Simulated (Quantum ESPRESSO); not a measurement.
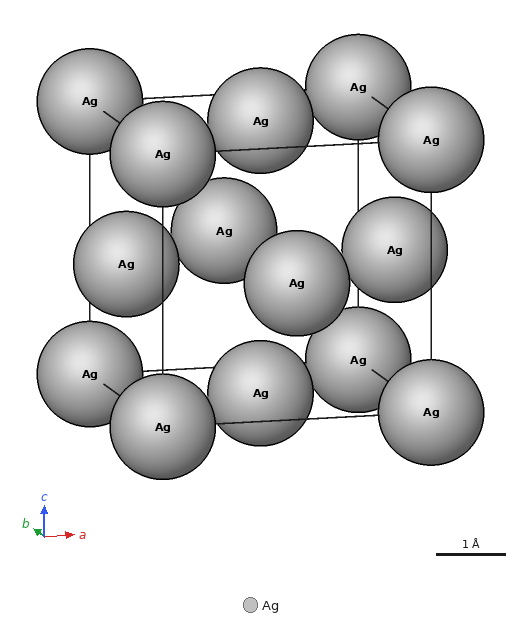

The structure as given in the input (spheres-only view of the cell 4 times as large as that of the calculation, set on its symmetry axes, seen slightly off an axis).

# Single-point calculation of Ag

Ag (Fm-3m, 1 atom in the cell), computed with Kohn-Sham DFT of a periodic cell, PBE, SG15 PBE 1.2, no spin polarisation (Quantum ESPRESSO 7.5).

The structure derives from an entry of the Crystallography Open Database.

### What the program printed
```
This program is part of the open-source Quantum ESPRESSO suite
     for quantum simulation of materials; please cite
         "P. Giannozzi et al., J. Phys.:Condens. Matter 21 395502 (2009);
         "P. Giannozzi et al., J. Phys.:Condens. Matter 29 465901 (2017);
         "P. Giannozzi et al., J. Chem. Phys. 152 154105 (2020);
          URL
     in publications or presentations arising from this work. More details at

     Message from routine setup:
     using ibrav=0 with symmetry is DISCOURAGED, use correct ibrav instead

     K-points division:     npool     =       2
     Subspace diagonalization in iterative solution of the eigenvalue problem:
     a serial algorithm will be used

     G-vector sticks info
     --------------------
     sticks:   dense  smooth     PW     G-vecs:    dense   smooth      PW
     Sum         583     583    187                 9185     9185    1639

     Using Slab Decomposition

     bravais-lattice index     =            0
     lattice parameter (alat)  =       5.4592  a.u.
     unit-cell volume          =     115.0462 (a.u.)^3
     number of atoms/cell      =            1
     number of atomic types    =            1
     number of electrons       =        19.00
     number of Kohn-Sham states=           16
     kinetic-energy cutoff     =      70.0000  Ry
     charge density cutoff     =     280.0000  Ry
     scf convergence threshold =      2.0E-10
     mixing beta               =       0.5000
     number of iterations used =            8  plain     mixing
     Exchange-correlation= PBE
                           (   1   4   3   4   0   0   0)

     celldm(1)=   5.459201  celldm(2)=   0.000000  celldm(3)=   0.000000
     celldm(4)=   0.000000  celldm(5)=   0.000000  celldm(6)=   0.000000

     crystal axes: (cart. coord. in units of alat)
               a(1) = (   0.000000   0.707107   0.707107 )
               a(2) = (   0.707107   0.000000   0.707107 )
               a(3) = (   0.707107   0.707107   0.000000 )

     reciprocal axes: (cart. coord. in units 2 pi/alat)
               b(1) = ( -0.707107  0.707107  0.707107 )
               b(2) = (  0.707107 -0.707107  0.707107 )
               b(3) = (  0.707107  0.707107 -0.707107 )

     PseudoPot. # 1 for Ag read from file:
     Ag_ONCV_PBE-1.2.upf
     Pseudo is Norm-conserving, Zval = 19.0
     Generated using ONCVPSP code by D. R. Hamann
     Using radial grid of  602 points,  6 beta functions with:
                l(1) =   0
                l(2) =   0
                l(3) =   1
                l(4) =   1
                l(5) =   2
                l(6) =   2

     atomic species   valence    mass     pseudopotential
     Ag               19.00   107.86820     Ag( 1.00)

     48 Sym. Ops., with inversion, found

   Cartesian axes

     site n.     atom                  positions (alat units)
         1        Ag     tau(   1) = (   0.0000000   0.0000000   0.0000000  )

     number of k points=    29  Fermi-Dirac smearing, width (Ry)=  0.0037
                       cart. coord. in units 2pi/alat
        k(    1) = (   0.0000000   0.0000000   0.0000000), wk =   0.0039062
        k(    2) = (   0.0883883   0.0883883  -0.0883883), wk =   0.0312500
        k(    3) = (   0.1767767   0.1767767  -0.1767767), wk =   0.0312500
        k(    4) = (   0.2651650   0.2651650  -0.2651650), wk =   0.0312500
        k(    5) = (  -0.3535534  -0.3535534   0.3535534), wk =   0.0156250
        k(    6) = (   0.1767767   0.0000000   0.0000000), wk =   0.0234375
        k(    7) = (   0.2651650   0.0883883  -0.0883883), wk =   0.0937500
        k(    8) = (   0.3535534   0.1767767  -0.1767767), wk =   0.0937500
        k(    9) = (  -0.2651650  -0.4419417   0.4419417), wk =   0.0937500
        k(   10) = (  -0.1767767  -0.3535534   0.3535534), wk =   0.0937500
        k(   11) = (  -0.0883883  -0.2651650   0.2651650), wk =   0.0937500
        k(   12) = (   0.0000000  -0.1767767   0.1767767), wk =   0.0468750
        k(   13) = (   0.3535534   0.0000000   0.0000000), wk =   0.0234375
        k(   14) = (   0.4419417   0.0883883  -0.0883883), wk =   0.0937500
        k(   15) = (  -0.1767767  -0.5303301   0.5303301), wk =   0.0937500
        k(   16) = (  -0.0883883  -0.4419417   0.4419417), wk =   0.0937500
        k(   17) = (   0.0000000  -0.3535534   0.3535534), wk =   0.0468750
        k(   18) = (   0.5303301  -0.0000000   0.0000000), wk =   0.0234375
        k(   19) = (  -0.0883883  -0.6187184   0.6187184), wk =   0.0937500
        k(   20) = (   0.0000000  -0.5303301   0.5303301), wk =   0.0468750
        k(   21) = (  -0.7071068   0.0000000   0.0000000), wk =   0.0117188
        k(   22) = (   0.3535534   0.1767767   0.0000000), wk =   0.0937500
        k(   23) = (  -0.2651650  -0.4419417   0.6187184), wk =   0.1875000
        k(   24) = (  -0.1767767  -0.3535534   0.5303301), wk =   0.0937500
        k(   25) = (  -0.1767767  -0.5303301   0.7071068), wk =   0.0937500
        k(   26) = (  -0.0883883  -0.4419417   0.6187184), wk =   0.1875000
        k(   27) = (   0.0000000  -0.3535534   0.5303301), wk =   0.0937500
        k(   28) = (  -0.7071068   0.1767767  -0.0000000), wk =   0.0468750
        k(   29) = (  -0.7071068   0.3535534   0.0000000), wk =   0.0234375

     Dense  grid:     9185 G-vectors     FFT dimensions: (  30,  30,  30)

     Initial potential from superposition of free atoms

     starting charge      18.9609, renormalised to      19.0000
     Starting wfcs are random

     Self-consistent Calculation

     iteration #  1     ecut=    70.00 Ry     beta= 0.50
     Davidson diagonalization with overlap
     ethr =  1.00E-02,  avg # of iterations =  7.8

     Threshold (ethr) on eigenvalues was too large:
     Diagonalizing with lowered threshold

     Davidson diagonalization with overlap
     ethr =  6.22E-05,  avg # of iterations =  3.5

     total energy              =    -287.63770983 Ry
     estimated scf accuracy    <       0.01356659 Ry

     iteration #  2     ecut=    70.00 Ry     beta= 0.50
     Davidson diagonalization with overlap
     ethr =  7.14E-05,  avg # of iterations =  2.0

     total energy              =    -287.64026949 Ry
     estimated scf accuracy    <       0.00094732 Ry

     iteration #  3     ecut=    70.00 Ry     beta= 0.50
     Davidson diagonalization with overlap
     ethr =  4.99E-06,  avg # of iterations =  2.3

     total energy              =    -287.64035720 Ry
     estimated scf accuracy    <       0.00012458 Ry

     iteration #  4     ecut=    70.00 Ry     beta= 0.50
     Davidson diagonalization with overlap
     ethr =  6.56E-07,  avg # of iterations =  2.0

     total energy              =    -287.64037751 Ry
     estimated scf accuracy    <       0.00000090 Ry

     iteration #  5     ecut=    70.00 Ry     beta= 0.50
     Davidson diagonalization with overlap
     ethr =  4.74E-09,  avg # of iterations =  2.0

     total energy              =    -287.64037761 Ry
     estimated scf accuracy    <       0.00000042 Ry

     iteration #  6     ecut=    70.00 Ry     beta= 0.50
     Davidson diagonalization with overlap
     ethr =  2.21E-09,  avg # of iterations =  2.0

     total energy              =    -287.64037765 Ry
     estimated scf accuracy    <          1.0E-09 Ry

     iteration #  7     ecut=    70.00 Ry     beta= 0.50
     Davidson diagonalization with overlap
     ethr =  5.26E-12,  avg # of iterations =  2.1

     total energy              =    -287.64037765 Ry
     estimated scf accuracy    <          2.6E-09 Ry

     iteration #  8     ecut=    70.00 Ry     beta= 0.50
     Davidson diagonalization with overlap
     ethr =  5.26E-12,  avg # of iterations =  2.0

     End of self-consistent calculation

          k = 0.0000 0.0000 0.0000 (  1139 PWs)   bands (ev):

   -74.1142 -37.4809 -37.4809 -37.4809  10.2069  13.1610  13.1610  13.1610
    14.1965  14.1965  34.2574  37.7657  37.7657  37.7657  42.4294  43.2976

          k = 0.0884 0.0884-0.0884 (  1143 PWs)   bands (ev):

   -74.1117 -37.5049 -37.4845 -37.4845  10.6780  13.0738  13.2793  13.2793
    14.1624  14.1624  33.6453  35.3157  37.8621  37.8621  41.4904  42.8493

          k = 0.1768 0.1768-0.1768 (  1146 PWs)   bands (ev):

   -74.1056 -37.5624 -37.4932 -37.4932  11.5822  13.3619  13.3619  13.4076
    14.3209  14.3209  29.1373  34.7899  37.6425  37.6425  41.0441  41.4083

          k = 0.2652 0.2652-0.2652 (  1143 PWs)   bands (ev):

   -74.0996 -37.6197 -37.5020 -37.5020  11.6569  13.2209  13.2209  14.7637
    14.7637  15.5003  24.4601  33.8650  36.5853  36.5853  40.7554  40.7554

          k =-0.3536-0.3536 0.3536 (  1158 PWs)   bands (ev):

   -74.0971 -37.6433 -37.5056 -37.5056  11.5726  13.1398  13.1398  14.9902
    14.9902  17.5751  21.5762  33.4376  35.9769  35.9769  40.6829  40.6829

          k = 0.1768 0.0000 0.0000 (  1155 PWs)   bands (ev):

   -74.1109 -37.5041 -37.4901 -37.4901  10.8372  12.9180  13.3953  13.3953
    13.9730  14.3030  34.4092  35.9881  36.0744  36.0744  42.1854  43.3330

          k = 0.2652 0.0884-0.0884 (  1134 PWs)   bands (ev):

   -74.1060 -37.5468 -37.5002 -37.4976  11.6852  12.7705  13.4491  13.5853
    14.2040  14.4730  31.0760  34.6515  34.7946  37.2134  39.8432  43.0755

          k = 0.3536 0.1768-0.1768 (  1141 PWs)   bands (ev):

   -74.0999 -37.6011 -37.5091 -37.5089  11.9399  13.1551  13.4782  13.5125
    14.8431  15.7235  26.2315  33.7288  34.0808  35.7357  42.0314  42.8704

          k =-0.2652-0.4419 0.4419 (  1135 PWs)   bands (ev):

   -74.0962 -37.6336 -37.5198 -37.5111  11.8307  12.9901  13.3767  14.1848
    15.0060  18.2738  22.1894  32.5785  34.3168  34.5803  42.1971  42.2338

          k =-0.1768-0.3536 0.3536 (  1140 PWs)   bands (ev):

   -74.0971 -37.6258 -37.5230 -37.5056  11.8910  13.0429  13.3714  14.1984
    14.7047  17.4830  23.3743  31.9034  34.6978  35.8827  41.4915  41.7302

          k =-0.0884-0.2652 0.2652 (  1134 PWs)   bands (ev):

   -74.1019 -37.5832 -37.5157 -37.4955  12.0353  13.1145  13.4691  13.5190
    14.1394  15.4213  27.8471  32.0121  36.0738  38.6780  39.5278  41.3159

          k = 0.0000-0.1768 0.1768 (  1151 PWs)   bands (ev):

   -74.1080 -37.5330 -37.4999 -37.4868  11.3766  12.8878  13.4359  13.4698
    13.9404  14.4731  32.6023  32.7321  37.2408  38.8662  39.9109  42.4611

          k = 0.3536 0.0000 0.0000 (  1118 PWs)   bands (ev):

   -74.1028 -37.5593 -37.5122 -37.5122  11.9896  12.3685  14.0329  14.0329
    14.1712  14.5673  32.6710  32.6710  33.6087  34.7157  36.4461  45.5301

          k = 0.4419 0.0884-0.0884 (  1131 PWs)   bands (ev):

   -74.0979 -37.5943 -37.5268 -37.5223  12.0614  12.3112  13.8485  14.1472
    14.8795  16.0561  28.5402  31.3472  31.5201  34.9603  38.1364  45.7797

          k =-0.1768-0.5303 0.5303 (  1141 PWs)   bands (ev):

   -74.0942 -37.6165 -37.5477 -37.5246  12.0402  12.6049  13.6445  13.9974
    15.0472  18.9855  24.1028  29.1961  31.6539  34.6765  42.2955  44.7400

          k =-0.0884-0.4419 0.4419 (  1139 PWs)   bands (ev):

   -74.0939 -37.6122 -37.5634 -37.5177  12.2653  12.8310  13.4525  13.8750
    14.7313  20.1574  22.9804  27.7608  33.1966  34.6757  43.4720  44.0026

          k = 0.0000-0.3536 0.3536 (  1135 PWs)   bands (ev):

   -74.0971 -37.5976 -37.5510 -37.5056  12.6099  12.8312  13.2308  13.8173
    14.2057  17.4230  27.2705  27.3482  35.2606  35.8042  41.0057  43.6206

          k = 0.5303-0.0000 0.0000 (  1142 PWs)   bands (ev):

   -74.0947 -37.6134 -37.5344 -37.5344  11.7716  11.8632  14.8126  14.8126
    14.8420  16.9033  28.3854  29.8278  29.8278  34.9671  35.1959  48.7445

          k =-0.0884-0.6187 0.6187 (  1139 PWs)   bands (ev):

   -74.0922 -37.6245 -37.5502 -37.5380  11.7304  11.8978  14.6029  14.6948
    15.1084  19.3791  25.9667  26.9828  29.5344  34.9923  37.6382  47.1596

          k = 0.0000-0.5303 0.5303 (  1136 PWs)   bands (ev):

   -74.0919 -37.6093 -37.5771 -37.5311  11.9592  12.3835  13.8796  14.4172
    14.9152  22.2726  23.2482  25.1201  30.8033  34.8177  42.0783  45.6806

          k =-0.7071 0.0000 0.0000 (  1138 PWs)   bands (ev):

   -74.0914 -37.6355 -37.5435 -37.5435  11.5267  11.6650  14.9592  15.1970
    15.1970  19.5880  24.7121  28.7109  28.7109  35.0608  35.2109  48.1639

          k = 0.3536 0.1768 0.0000 (  1131 PWs)   bands (ev):

   -74.1011 -37.5770 -37.5236 -37.5039  12.3759  12.5317  13.2414  14.0291
    14.2273  15.5123  29.8910  30.2118  34.2880  37.4711  39.3203  42.5397

          k =-0.2652-0.4419 0.6187 (  1140 PWs)   bands (ev):

   -74.0962 -37.6084 -37.5419 -37.5140  12.2894  12.8573  13.1983  13.9413
    14.7031  17.7011  25.3530  29.7856  32.1174  37.2000  40.6329  44.0168

          k =-0.1768-0.3536 0.5303 (  1128 PWs)   bands (ev):

   -74.0942 -37.6220 -37.5477 -37.5194  12.2331  12.7125  13.5962  13.7639
    14.9150  20.2634  21.9295  30.4334  30.5871  36.6247  41.2423  45.4446

          k =-0.1768-0.5303 0.7071 (  1142 PWs)   bands (ev):

   -74.0942 -37.6105 -37.5473 -37.5308  12.1153  12.1370  13.7658  14.6661
    14.8051  18.1953  27.7766  27.9422  28.9051  37.1085  38.2301  44.6303

          k =-0.0884-0.4419 0.6187 (  1141 PWs)   bands (ev):

   -74.0922 -37.6078 -37.5708 -37.5347  12.1903  12.4864  13.4329  14.2963
    15.0310  21.3253  23.8243  26.7824  28.5640  37.4243  41.7708  43.6003

          k = 0.0000-0.3536 0.5303 (  1138 PWs)   bands (ev):

   -74.0930 -37.5988 -37.5783 -37.5262  12.4891  12.8549  12.9088  14.1535
    14.8015  20.4166  24.9186  25.9252  30.0835  37.8732  41.1770  45.5816

          k =-0.7071 0.1768-0.0000 (  1142 PWs)   bands (ev):

   -74.0914 -37.6221 -37.5570 -37.5439  11.8464  11.9770  14.2517  14.6404
    15.1975  21.0676  24.7971  26.9889  27.2758  36.9749  38.1913  45.5956

          k =-0.7071 0.3536 0.0000 (  1144 PWs)   bands (ev):

   -74.0914 -37.5896 -37.5896 -37.5443  12.2778  12.8894  12.8894  14.2052
    15.1981  23.9419  23.9419  25.0010  26.1604  40.8699  40.8699  42.4669

     the Fermi energy is    17.7904 ev

!    total energy              =    -287.64037765 Ry
     estimated scf accuracy    <          4.5E-12 Ry
     smearing contrib. (-TS)   =      -0.00029503 Ry
     internal energy E=F+TS    =    -287.64008262 Ry

     The total energy is F=E-TS. E is the sum of the following terms:
     one-electron contribution =    -111.21301297 Ry
     hartree contribution      =      65.10884183 Ry
     xc contribution           =     -27.15337974 Ry
     ewald contribution        =    -214.38253174 Ry

     convergence has been achieved in   8 iterations

     Forces acting on atoms (cartesian axes, Ry/au):

     atom    1 type  1   force =     0.00000000    0.00000000    0.00000000

     Total force =     0.000000     Total SCF correction =     0.000000

     Computing stress (Cartesian axis) and pressure

          total   stress  (Ry/bohr**3)                   (kbar)     P=       52.21
   0.00035489   0.00000000  -0.00000000           52.21        0.00       -0.00
   0.00000000   0.00035489  -0.00000000            0.00       52.21       -0.00
  -0.00000000  -0.00000000   0.00035489           -0.00       -0.00       52.21

=------------------------------------------------------------------------------=
   JOB DONE.
=------------------------------------------------------------------------------=
```

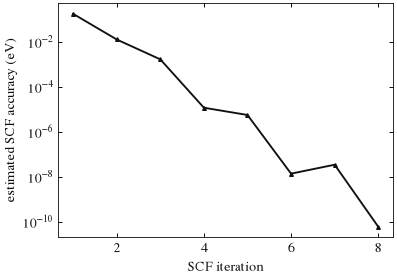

Convergence of the self-consistent field: estimated SCF accuracy against the iteration. The field takes 8 iterations in all.

This output came from the following input.

### Input file
```
&CONTROL
  calculation = 'scf'
  prefix = 'pwscf'
  outdir = './tmp'
  pseudo_dir = './pseudo'
  tprnfor = .true.
  tstress = .true.
  disk_io = 'nowf'
/
&SYSTEM
  ibrav = 0
  nat = 1
  ntyp = 1
  ecutwfc = 70
  nbnd = 16
  occupations = 'smearing'
  smearing = 'fd'
  degauss = 0.00367493
/
&ELECTRONS
  conv_thr = 2d-10
  electron_maxstep = 120
  mixing_beta = 0.5
/
ATOMIC_SPECIES
Ag   107.8682 Ag_ONCV_PBE-1.2.upf
CELL_PARAMETERS angstrom
   0.0000000000    2.0427500000    2.0427500000
   2.0427500000    0.0000000000    2.0427500000
   2.0427500000    2.0427500000    0.0000000000
ATOMIC_POSITIONS crystal
Ag     0.0000000000    0.0000000000    0.0000000000
K_POINTS automatic
8 8 8 0 0 0
```

Launch command:
```bash
OMP_NUM_THREADS=1 mpirun -n 2 pw.x -nk 2 -in pw.in > pw.out
```

### Key numbers

| quantity | value |
| --- | --- |
| outcome | converged |
| space group (tolerance 0.01 Å) | Fm-3m (225) |
| electrons treated | 19 |
| free energy | −3913.5467 eV |
| Fermi energy | 17.790 eV |
| gap on the k-point mesh | none (metallic) |
| pressure | 5.22 GPa |
| largest force (length of the vector) | under 0.001 eV/Å |
| hardware | 2 threads of Arm Neoverse V1, 24 GiB of memory available, shared host |
| wall time | 5 s (CPU time 9.8 s) |
| peak memory | 0.1 GiB |

Points of doubt noted for this run: coarse mesh. The cell is under a pressure of 5.2 GPa at this level, so it is not at its volume of zero pressure.
